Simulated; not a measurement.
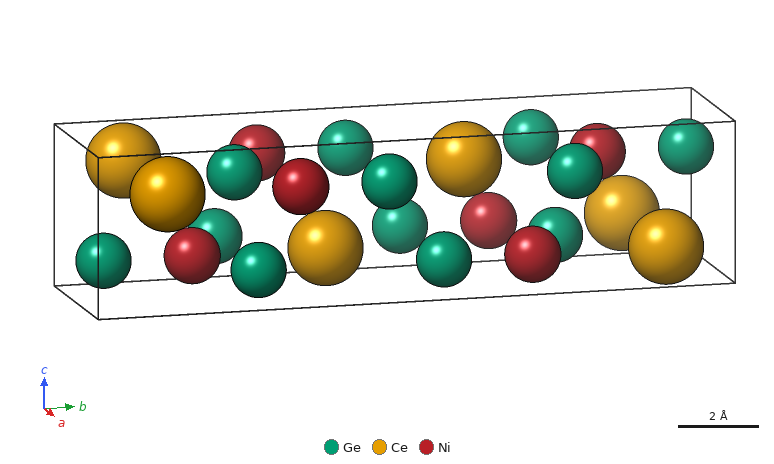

Spheres-only model, viewed slightly off an axis. One conventional unit cell is framed, with atoms on its boundary repeated.

Size of the cell: a = 4.217 Å, b = 16.666 Å, c = 4.178 Å, α = 90.00°, β = 90.00°, γ = 90.00°.

The composition is CeNiGe2.

**Lattice type?**

Base-centred orthorhombic.

**What space-group symmetry does the structure have?**

Cmcm (No. 63), with Ge on 4c, Ce on 4c, Ge on 4c and Ni on 4c.

About the cell: it is a structure as deposited in the Crystallography Open Database, scaled to 98.4 % of the listed volume, and it is unrelaxed. It was the input of a calculation with the program.

The run behind this (8 atoms in its input) took 3.7 min of wall time on one thread (processor not recorded). The program was a development build.
